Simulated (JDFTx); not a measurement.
# Band-structure run of ScS

ScS (Fm-3m, 2 atoms in the cell), computed with Kohn-Sham DFT of a periodic cell, LDA, PseudoDojo-SR-LDA-0.4.1-standard, no spin polarisation (JDFTx 1.7.0 (patched build)).

The structure derives from an entry of the Crystallography Open Database.

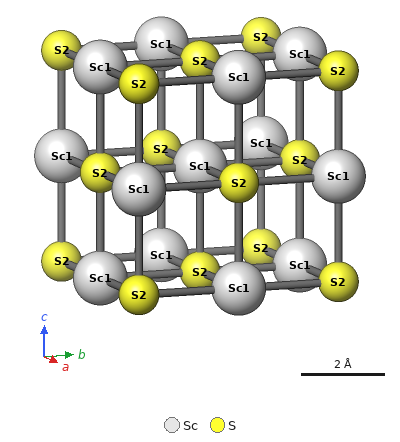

Fig. 1: The structure (ball-and-stick view of the cell 4 times as large as that of the calculation, set on its symmetry axes, seen slightly off an axis; atoms are numbered from 1 in the order of the input). Near neighbours in the crystal (not all of them lie inside the picture): Sc has 6 S at 2.58 Å; S has 6 Sc at 2.58 Å.

### Input
```
lattice \
    0.0000000000     4.8811625799     4.8811625799 \
    4.8811625799     0.0000000000     4.8811625799 \
    4.8811625799     4.8811625799     0.0000000000
coords-type Lattice
ion Sc     0.5000000000     0.5000000000     0.5000000000 1
ion S      0.0000000000     0.0000000000     0.0000000000 1

ion-species pseudo/Sc.upf
ion-species pseudo/S.upf
elec-cutoff 39 312
elec-ex-corr lda-PW
elec-smearing Fermi 0.0018374661
elec-n-bands 14
electronic-minimize nIterations 30 energyDiffThreshold 1e-06
davidson-band-ratio 1.3
forces-output-coords Cartesian
include path.kpoints
symmetries none
fix-electron-density run.$VAR

dump-name bands.$VAR
dump End Ecomponents EigStats BandEigs Kpoints Forces
```

### File path.kpoints
```
kpoint +0.0000000000 +0.0000000000 +0.0000000000 0.020000000000
kpoint +0.0714285714 +0.0000000000 +0.0714285714 0.020000000000
kpoint +0.1428571429 +0.0000000000 +0.1428571429 0.020000000000
kpoint +0.2142857143 +0.0000000000 +0.2142857143 0.020000000000
kpoint +0.2857142857 +0.0000000000 +0.2857142857 0.020000000000
kpoint +0.3571428571 +0.0000000000 +0.3571428571 0.020000000000
kpoint +0.4285714286 +0.0000000000 +0.4285714286 0.020000000000
kpoint +0.5000000000 +0.0000000000 +0.5000000000 0.020000000000
kpoint +0.5000000000 +0.0833333333 +0.5833333333 0.020000000000
kpoint +0.5000000000 +0.1666666667 +0.6666666667 0.020000000000
kpoint +0.5000000000 +0.2500000000 +0.7500000000 0.020000000000
kpoint +0.4375000000 +0.3125000000 +0.7500000000 0.020000000000
kpoint +0.3750000000 +0.3750000000 +0.7500000000 0.020000000000
kpoint +0.3281250000 +0.3281250000 +0.6562500000 0.020000000000
kpoint +0.2812500000 +0.2812500000 +0.5625000000 0.020000000000
kpoint +0.2343750000 +0.2343750000 +0.4687500000 0.020000000000
kpoint +0.1875000000 +0.1875000000 +0.3750000000 0.020000000000
kpoint +0.1406250000 +0.1406250000 +0.2812500000 0.020000000000
kpoint +0.0937500000 +0.0937500000 +0.1875000000 0.020000000000
kpoint +0.0468750000 +0.0468750000 +0.0937500000 0.020000000000
kpoint +0.0000000000 +0.0000000000 +0.0000000000 0.020000000000
kpoint +0.0833333333 +0.0833333333 +0.0833333333 0.020000000000
kpoint +0.1666666667 +0.1666666667 +0.1666666667 0.020000000000
kpoint +0.2500000000 +0.2500000000 +0.2500000000 0.020000000000
kpoint +0.3333333333 +0.3333333333 +0.3333333333 0.020000000000
kpoint +0.4166666667 +0.4166666667 +0.4166666667 0.020000000000
kpoint +0.5000000000 +0.5000000000 +0.5000000000 0.020000000000
kpoint +0.5250000000 +0.4500000000 +0.5250000000 0.020000000000
kpoint +0.5500000000 +0.4000000000 +0.5500000000 0.020000000000
kpoint +0.5750000000 +0.3500000000 +0.5750000000 0.020000000000
kpoint +0.6000000000 +0.3000000000 +0.6000000000 0.020000000000
kpoint +0.6250000000 +0.2500000000 +0.6250000000 0.020000000000
kpoint +0.5625000000 +0.2500000000 +0.6875000000 0.020000000000
kpoint +0.5000000000 +0.2500000000 +0.7500000000 0.020000000000
kpoint +0.5000000000 +0.2916666667 +0.7083333333 0.020000000000
kpoint +0.5000000000 +0.3333333333 +0.6666666667 0.020000000000
kpoint +0.5000000000 +0.3750000000 +0.6250000000 0.020000000000
kpoint +0.5000000000 +0.4166666667 +0.5833333333 0.020000000000
kpoint +0.5000000000 +0.4583333333 +0.5416666667 0.020000000000
kpoint +0.5000000000 +0.5000000000 +0.5000000000 0.020000000000
kpoint +0.4791666667 +0.4791666667 +0.5416666667 0.020000000000
kpoint +0.4583333333 +0.4583333333 +0.5833333333 0.020000000000
kpoint +0.4375000000 +0.4375000000 +0.6250000000 0.020000000000
kpoint +0.4166666667 +0.4166666667 +0.6666666667 0.020000000000
kpoint +0.3958333333 +0.3958333333 +0.7083333333 0.020000000000
kpoint +0.3750000000 +0.3750000000 +0.7500000000 0.020000000000
kpoint +0.6250000000 +0.2500000000 +0.6250000000 0.020000000000
kpoint +0.5833333333 +0.1666666667 +0.5833333333 0.020000000000
kpoint +0.5416666667 +0.0833333333 +0.5416666667 0.020000000000
kpoint +0.5000000000 +0.0000000000 +0.5000000000 0.020000000000
```

Launched with:
```bash
jdftx -c 1 -i bands.in -o bands.out
```

### Log
```
*************** JDFTx 1.7.0 (patched build) ***************

Input parsed successfully to the following command list (including defaults):
[... the input with its defaults ...]

---------- Initializing the Grid ----------
R =
[            0      4.88116      4.88116  ]
[      4.88116            0      4.88116  ]
[      4.88116      4.88116            0  ]
unit cell volume = 232.595
G =
[  -0.643616   0.643616   0.643616  ]
[   0.643616  -0.643616   0.643616  ]
[   0.643616   0.643616  -0.643616  ]
Minimum fftbox size, Smin = [  56  56  56  ]
Chosen fftbox size, S = [  56  56  56  ]

---------- Initializing tighter grid for wavefunction operations ----------
R =
[            0      4.88116      4.88116  ]
[      4.88116            0      4.88116  ]
[      4.88116      4.88116            0  ]
unit cell volume = 232.595
G =
[  -0.643616   0.643616   0.643616  ]
[   0.643616  -0.643616   0.643616  ]
[   0.643616   0.643616  -0.643616  ]
Minimum fftbox size, Smin = [  40  40  40  ]
Chosen fftbox size, S = [  40  40  40  ]

---------- Exchange Correlation functional ----------
Initalized Slater LDA exchange.
Initalized Perdew-Wang LDA correlation.

---------- Setting up pseudopotentials ----------
Width of ionic core gaussian charges (only for fluid interactions / plotting) set to 0

Reading pseudopotential file 'pseudo/Sc.upf':
  'Sc' pseudopotential, 'SLA  PW   NOGX NOGC' functional
  Generated using ONCVPSP code by D. R. Hamann
  11 valence electrons, 4 orbitals, 6 projectors, 1001 radial grid points, with lMax = 2
    3S    l: 0   occupation:  2.0   eigenvalue: -2.010693
    3P    l: 1   occupation:  6.0   eigenvalue: -1.233572
    3D    l: 2   occupation:  1.0   eigenvalue: -0.125910
    4S    l: 0   occupation:  2.0   eigenvalue: -0.157747
  Core radius for overlap checks: 1.60 bohrs.

Reading pseudopotential file 'pseudo/S.upf':
  'S' pseudopotential, 'SLA  PW   NOGX NOGC' functional
  Generated using ONCVPSP code by D. R. Hamann
  6 valence electrons, 2 orbitals, 6 projectors, 1001 radial grid points, with lMax = 2
    3S    l: 0   occupation:  2.0   eigenvalue: -0.635064
    3P    l: 1   occupation:  4.0   eigenvalue: -0.261175
  Core radius for overlap checks: 1.67 bohrs.

Initialized 2 species with 2 total atoms.

Folded 50 k-points by 1x1x1 to 50 k-points.

---------- Setting up k-points, bands, fillings ----------
No reducable k-points.
Computing the number of bands and number of electrons
Calculating initial fillings.
nElectrons:  17.000000   nBands: 14   nStates: 50

----- Setting up reduced wavefunction bases (one per k-point) -----
average nbasis = 2706.900 , ideal nbasis = 2705.769

---------- Setting up ewald sum ----------
Optimum gaussian width for ewald sums = 2.216940 bohr.
Real space sum over 1331 unit cells with max indices [  5  5  5  ]
Reciprocal space sum over 2197 terms with max indices [  6  6  6  ]

---------- Allocating electronic variables ----------
Reading n from file 'run.n' ... done
Initializing wave functions:  linear combination of atomic orbitals

----------- Band structure minimization -------------
Minimization will be done independently for each quantum number.

---- Minimization of quantum number:     0  [ +0.0000000 +0.0000000 +0.0000000 ]  0.040000000 ----
BandDavidson: Iter:   0  Eband: +0.024876309750312
BandDavidson: Iter:   1  Eband: +0.019601692951198  dEband: -5.274617e-03
BandDavidson: Iter:   2  Eband: +0.018532067606454  dEband: -1.069625e-03
BandDavidson: Iter:   3  Eband: +0.018335318640749  dEband: -1.967490e-04
[... 672 lines of inner loops ...]
BandDavidson: Iter:   8  Eband: +0.021976915645990  dEband: -1.970313e-06
BandDavidson: Iter:   9  Eband: +0.021976059761439  dEband: -8.558846e-07
BandDavidson: Converged (dEband<1.000000e-06)
	FillingsUpdate:  mu: +0.439304965  nElectrons: 17.000000
WARNING: these k-points are no uniform mesh, so that mu and the fillings of partly filled bands are only those of these points: take mu from the calculation that made the density or potential.

Dumping 'bands.eigStats' ...
	eMin: -1.381199 at state 0 ( [ +0.000000 +0.000000 +0.000000 ] spin 0 )
	HOMO: +0.439222 at state 21 ( [ +0.083333 +0.083333 +0.083333 ] spin 0 )
	mu  : +0.439305
	LUMO: +0.440262 at state 21 ( [ +0.083333 +0.083333 +0.083333 ] spin 0 )
	eMax: +0.706437 at state 33 ( [ +0.500000 +0.250000 -0.250000 ] spin 0 )
	HOMO-LUMO gap: +0.001041
	Optical gap  : +0.001041 at state 21 ( [ +0.083333 +0.083333 +0.083333 ] spin 0 )
Done!
```

### Results in brief

| quantity | value |
| --- | --- |
| outcome | converged |
| space group (tolerance 0.01 Å) | Fm-3m (225) |
| electrons treated | 17 |
| Fermi energy of the self-consistent step | 12.149 eV |
| gap on the band path | 0.00 eV |
| hardware | 1 thread of Arm Neoverse V1, 24 GiB of memory available, shared host |
| wall time | 24 s |
| peak memory | 0.11 GiB |

### Notes

The cell holds an odd number of electrons but the run has no spin polarisation, so it comes out as a metal.
